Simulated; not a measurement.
## Phonon calculation of SrAlGeH (part 2 of 2)

Continued. System: SrAlGeH (P3m1, 4 atoms in the cell). Method: DFT, r2SCAN, PAW with the program's default frozen-core files, scalar-relativistic; harmonic phonons by finite displacements, no spin polarisation; cutoff 500 eV, 6×6×6 k-mesh, fixed occupations. The structure derives from a Materials Project entry. It belongs to a series of runs on one base structure; here: zone-centre phonons by PAW.

The program's output, continued
```
SCF iter   1: F=—  HF=-8416.830082 eV  |F-HF|=—  |Δ(HF+E_count)|=         —  Δρ=5.01e-5  dr2=6.40e-6  dr2_τ=6.27e-8  ethr=7.98e-8  ⟨swp⟩=3.0  Hψ=6848  notcnv=0  defer=134
preconditioner: auto → Resta (q_TF=auto, 2.302 Å⁻¹)  ε∞=4.1  [insulator: Δε(μ)=1.037 eV  Ē_g=7.600 eV  n_scr=20 (ndim 8)  ℏωp=13.3 eV  f_vac=0.000  ε∞_Penn≈4.1]
SCF iter   2: F=—  HF=-8416.830080 eV  |F-HF|=—  |Δ(HF+E_count)|=   2.22e-6  Δρ=2.62e-5  dr2=1.50e-6  dr2_τ=1.45e-8  ethr=2.29e-8  ⟨swp⟩=2.0  Hψ=1388  notcnv=0  defer=121
SCF iter   3: F=—  HF=-8416.830081 eV  |F-HF|=—  |Δ(HF+E_count)|=   6.08e-7  Δρ=6.53e-6  dr2=5.12e-8  dr2_τ=1.03e-9  ethr=5.36e-9  ⟨swp⟩=2.0  Hψ=1538  notcnv=0  defer=60
SCF iter   4: F=—  HF=-8416.830081 eV  |F-HF|=—  |Δ(HF+E_count)|=   2.86e-8  Δρ=2.74e-6  dr2=4.69e-9  dr2_τ=1.71e-10  ethr=1.83e-10  ⟨swp⟩=2.0  Hψ=2108  notcnv=0  defer=61
SCF iter   5: F=—  HF=-8416.830081 eV  |F-HF|=—  |Δ(HF+E_count)|=   3.62e-9  Δρ=7.95e-7  dr2=4.82e-10  dr2_τ=2.63e-11  ethr=1.67e-11  ⟨swp⟩=2.0  Hψ=2108  notcnv=0  defer=61
SCF iter   6: F=—  HF=-8416.830081 eV  |F-HF|=—  |Δ(HF+E_count)|=  1.82e-12  Δρ=1.93e-7  dr2=2.68e-11  dr2_τ=2.08e-12  ethr=1.72e-12  ⟨swp⟩=2.0  Hψ=2108  notcnv=0  defer=61
SCF iter   7: F=-8416.830081 eV  HF=-8416.830081 eV  |F-HF|=3.64e-12  |Δ(HF+E_count)|=  2.00e-11  Δρ=4.05e-8  dr2=2.37e-12  dr2_τ=7.69e-14  ethr=1.00e-12  ⟨swp⟩=6.4  Hψ=5874  notcnv=0
SCF 7 converged in 7 iterations: F = -8416.830081 eV  dr2 = 2.37e-12
iter 1 solved again at ethr=5.19e-12 eV; its pass at ethr=3.10e-3 eV (dr2=1.45e-9 eV) is discarded
SCF iter   1: F=—  HF=-8416.830079 eV  |F-HF|=—  |Δ(HF+E_count)|=         —  Δρ=9.40e-7  dr2=2.92e-10  dr2_τ=2.50e-8  ethr=5.19e-12  ⟨swp⟩=3.0  Hψ=7057  notcnv=0  defer=68
SCF iter   2: F=—  HF=-8416.830079 eV  |F-HF|=—  |Δ(HF+E_count)|=   8.50e-9  Δρ=5.36e-7  dr2=8.80e-11  dr2_τ=5.82e-12  ethr=1.04e-12  ⟨swp⟩=2.0  Hψ=2176  notcnv=0  defer=68
SCF iter   3: F=—  HF=-8416.830079 eV  |F-HF|=—  |Δ(HF+E_count)|=  1.46e-11  Δρ=9.84e-8  dr2=8.02e-12  dr2_τ=3.84e-12  ethr=1.00e-12  ⟨swp⟩=1.0  Hψ=1224  notcnv=0  defer=68
SCF iter   4: F=-8416.830079 eV  HF=-8416.830079 eV  |F-HF|=1.82e-12  |Δ(HF+E_count)|=  5.46e-12  Δρ=4.93e-8  dr2=1.94e-12  dr2_τ=3.98e-13  ethr=1.00e-12  ⟨swp⟩=6.3  Hψ=5661  notcnv=0
SCF 8 converged in 4 iterations: F = -8416.830079 eV  dr2 = 1.94e-12
iter 1 solved again at ethr=9.29e-9 eV; its pass at ethr=3.10e-3 eV (dr2=2.60e-6 eV) is discarded
SCF iter   1: F=—  HF=-8416.830059 eV  |F-HF|=—  |Δ(HF+E_count)|=         —  Δρ=5.92e-5  dr2=5.22e-6  dr2_τ=8.62e-8  ethr=9.29e-9  ⟨swp⟩=3.1  Hψ=6903  notcnv=0  defer=72
preconditioner: auto → Resta (q_TF=auto, 2.302 Å⁻¹)  ε∞=4.1  [insulator: Δε(μ)=1.031 eV  Ē_g=7.600 eV  n_scr=20 (ndim 8)  ℏωp=13.3 eV  f_vac=0.000  ε∞_Penn≈4.1]
SCF iter   2: F=—  HF=-8416.830058 eV  |F-HF|=—  |Δ(HF+E_count)|=   7.73e-7  Δρ=3.22e-5  dr2=1.41e-6  dr2_τ=6.54e-9  ethr=9.29e-9  ⟨swp⟩=2.0  Hψ=1537  notcnv=0  defer=74
SCF iter   3: F=—  HF=-8416.830058 eV  |F-HF|=—  |Δ(HF+E_count)|=   9.11e-8  Δρ=5.72e-6  dr2=2.59e-8  dr2_τ=2.65e-10  ethr=5.04e-9  ⟨swp⟩=2.0  Hψ=1563  notcnv=0  defer=74
SCF iter   4: F=—  HF=-8416.830058 eV  |F-HF|=—  |Δ(HF+E_count)|=   2.40e-8  Δρ=2.22e-6  dr2=3.42e-9  dr2_τ=8.01e-11  ethr=9.25e-11  ⟨swp⟩=2.0  Hψ=2108  notcnv=0  defer=74
SCF iter   5: F=—  HF=-8416.830058 eV  |F-HF|=—  |Δ(HF+E_count)|=   1.84e-9  Δρ=7.88e-7  dr2=4.10e-10  dr2_τ=1.17e-11  ethr=1.22e-11  ⟨swp⟩=2.0  Hψ=2108  notcnv=0  defer=74
SCF iter   6: F=—  HF=-8416.830058 eV  |F-HF|=—  |Δ(HF+E_count)|=  6.91e-11  Δρ=2.08e-7  dr2=3.26e-11  dr2_τ=8.10e-13  ethr=1.46e-12  ⟨swp⟩=2.0  Hψ=2108  notcnv=0  defer=74
SCF iter   7: F=-8416.830058 eV  HF=-8416.830058 eV  |F-HF|=5.46e-12  |Δ(HF+E_count)|=  3.27e-11  Δρ=3.86e-8  dr2=1.31e-12  dr2_τ=5.32e-14  ethr=1.00e-12  ⟨swp⟩=7.0  Hψ=6023  notcnv=0
SCF 9 converged in 7 iterations: F = -8416.830058 eV  dr2 = 1.31e-12
iter 1 solved again at ethr=1.20e-12 eV; its pass at ethr=3.10e-3 eV (dr2=3.36e-10 eV) is discarded
SCF iter   1: F=—  HF=-8416.830077 eV  |F-HF|=—  |Δ(HF+E_count)|=         —  Δρ=1.29e-6  dr2=3.04e-10  dr2_τ=3.88e-9  ethr=1.20e-12  ⟨swp⟩=3.0  Hψ=6970  notcnv=0  defer=68
SCF iter   2: F=—  HF=-8416.830077 eV  |F-HF|=—  |Δ(HF+E_count)|=  3.89e-10  Δρ=6.97e-7  dr2=9.73e-11  dr2_τ=2.90e-12  ethr=1.08e-12  ⟨swp⟩=2.0  Hψ=2108  notcnv=0  defer=68
SCF iter   3: F=—  HF=-8416.830077 eV  |F-HF|=—  |Δ(HF+E_count)|=  2.73e-11  Δρ=1.19e-7  dr2=8.53e-12  dr2_τ=1.36e-13  ethr=1.00e-12  ⟨swp⟩=1.0  Hψ=1224  notcnv=0  defer=68
SCF iter   4: F=-8416.830077 eV  HF=-8416.830077 eV  |F-HF|=3.64e-12  |Δ(HF+E_count)|=  1.82e-12  Δρ=5.18e-8  dr2=1.26e-12  dr2_τ=2.14e-14  ethr=1.00e-12  ⟨swp⟩=6.0  Hψ=5610  notcnv=0
SCF 10 converged in 4 iterations: F = -8416.830077 eV  dr2 = 1.26e-12
SCF converged after 2 iterations
Free energy (F): -8416.830091 eV
Harris-Foulkes:  -8416.830091 eV  (|F-HF|=3.64e-12)
Internal energy: -8416.830091 eV  (E = F + TS)
E sigma→0 (E₀):  -8416.830091 eV
Fermi energy:    7.417753 eV
--- Per-component energies (eV) ---
  E_band       = -251.412704
  E_kinetic    = 394.784197
  E_local      = -3311.324527  (includes V_loc(G=0)·N_el)
  E_nonlocal   = 632.131039
  E_hartree    = 1340.233637
  E_xc         = -279.526614
  E_vxc        = -290.342406  (∫ρ·V_xc dr)
  E_paw        = -5223.673137  (= ΣΔE_a)
  E_vpaw       = -371.975023  (= ΣTr[D̂ρ^β])
  E_aug_tail   = -0.000426  (compensation charges beyond the density's cutoff)
  E_vtau       = 14.847134  (kinetic-family band-sum trace: ∫τ·v_τ [+ j·A + Jᵃ·Aᵃ] dr)
  E_ewald      = -1968.162349
  E_core_change = -1.291910  (= ΣΔE_core)
  E_smearing   = -0.000000  (= −TS)
  E_closure    = 0.000000  (closes the sum)
  Σ components = -8416.830091   (vs F -8416.830091, Δ=0.00e0)
--- Forces (eV/Å), atoms counted from 1 ---
  atom   1  Sr     0.00000000     0.00000000     0.00071230
  atom   2  Al     0.00000000    -0.00000000     0.00253271
  atom   3  Ge     0.00000000     0.00000000    -0.00665317
  atom   4  H     -0.00000000     0.00000000     0.00341058
  max |Σ_I F_I| component: 2.42e-6 eV/Å
--- Band table (eV; the first three rows and the last of 34) ---
  k-point 0: bands = ["-28.9835", "-16.4505", "-16.4505", "-16.4024", "-16.4024", "-16.3989", "-10.4721", "-10.3055", "-10.3055", "-2.7551", "2.5792", "6.0603", "6.9761", "6.9761", "9.3050", "11.0170", "11.0170", "12.4019"]
  k-point 1: bands = ["-28.9833", "-16.4505", "-16.4505", "-16.4024", "-16.4024", "-16.3988", "-10.4871", "-10.3048", "-10.3048", "-2.6329", "2.2093", "6.4074", "7.0566", "7.0566", "9.4474", "10.5229", "10.5229", "11.9120"]
  k-point 2: bands = ["-28.9829", "-16.4504", "-16.4504", "-16.4025", "-16.4025", "-16.3986", "-10.5166", "-10.3033", "-10.3033", "-2.3548", "1.5456", "7.0600", "7.2404", "7.2404", "9.6539", "9.9844", "9.9844", "11.1022"]
  k-point 33: bands = ["-28.9687", "-16.4488", "-16.4476", "-16.4042", "-16.4032", "-16.3951", "-10.4700", "-10.4565", "-10.4358", "-0.6580", "1.1542", "3.5210", "4.4691", "6.2715", "10.2030", "11.9577", "13.0036", "13.1041"]
--- Phonons: 8 displaced members + reference (amplitude 0.0025 Å, Σ member SCF iterations 42) ---
  symmetry images taken by strict's conditions (phonons.symmetry_images: auto; settled by no image being taken that strict refuses)
  ASR residual: 1.076e-3 → 0.000e0 eV/Å²; symmetrization residual: 2.478e-4 eV/Å²
  largest component of a force at the reference: 6.7e-3 eV/Å
  ASR residual per site (eV/Å²): 2.41e-4 1.08e-3 2.76e-4 3.31e-4
  Γ frequencies (cm⁻¹): 0.00 0.00 0.00 120.11 125.85 125.85 237.03 347.56 347.56 825.43 825.43 1302.63
  density of states and harmonic sums: on the 17×17×13 q-mesh, interpolated from the force constants of a 1×1×1 supercell (no non-analytic term)
  largest difference from the sums on the solved wave vectors: F 5.20e-1 eV, S 7.78e-4 and C_V 2.58e-4 eV/K
  zero-point energy: 0.280181 eV/cell   skipped modes (ω ≤ 0): 3   left out of the sums: 6.65e-5 of the cell's modes: C_V's classical limit lies that fraction below 3 k_B per atom; for a crystal, a wire or a layer, F and S can be off by more, and a phonons.interpolated_qmesh denser along its periods is the remedy for the sampling
```

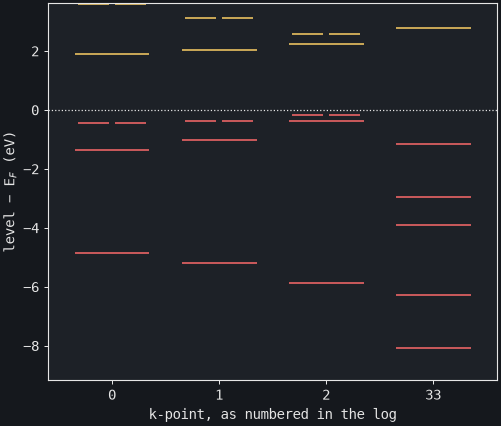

**Figure 1.** Kohn–Sham levels near the Fermi level (dotted) at the few k-points that the log prints; levels within 0.02 eV of each other stand side by side. Among these points the highest filled and lowest empty levels are 2.06 eV apart; the gap on the full mesh, 1.03 eV, has an edge at a point that isn't printed.

This output came from the following input.

The input
```yaml
crystal:
  lattice:
    - [4.23997339757, 0.0, 0.0]
    - [-2.11998669878, 3.67192467367, 0.0]
    - [0.0, 0.0, 4.99050240388]
  atoms:
    - { symbol: Sr, position: [0.333333333333, 0.666666666667, 0.00013160309] }
    - { symbol: Al, position: [0.0, 0.0, 0.457695799188] }
    - { symbol: Ge, position: [0.666666666667, 0.333333333333, 0.560257138817] }
    - { symbol: H, position: [0.0, 0.0, 0.111113458906] }
kpoints:
  mp_grid: { grid: [6, 6, 6] }
scf:
  occupations: { method: fixed }
hamiltonian:
  xc: r2scan
  pseudopotentials: { kind: paw }
phonons:
  supercell: [1, 1, 1]
```

Launched with:
```bash
dft run input.yaml --threads 1 --pin off --max-ram 3072MiB --backend cpu --events-out ev --progress --plain --runs-dir out
```

Summary

```json
{"quantity": "outcome", "value": "converged"}
{"quantity": "space group (tolerance 0.01 Å)", "value": "P3m1 (156)"}
{"quantity": "electrons treated", "value": "28"}
{"quantity": "free energy", "value": "−8416.8301 eV"}
{"quantity": "Fermi energy", "value": "7.418 eV"}
{"quantity": "gap on the k-point mesh", "value": "1.03 eV"}
{"quantity": "largest force (length of the vector)", "value": "0.007 eV/Å"}
{"quantity": "hardware", "value": "1 thread of Intel Xeon (Sapphire Rapids), 64 GiB of memory available, shared host"}
{"quantity": "wall time", "value": "1.8 min"}
{"quantity": "peak memory", "value": "0.76 GiB"}
```
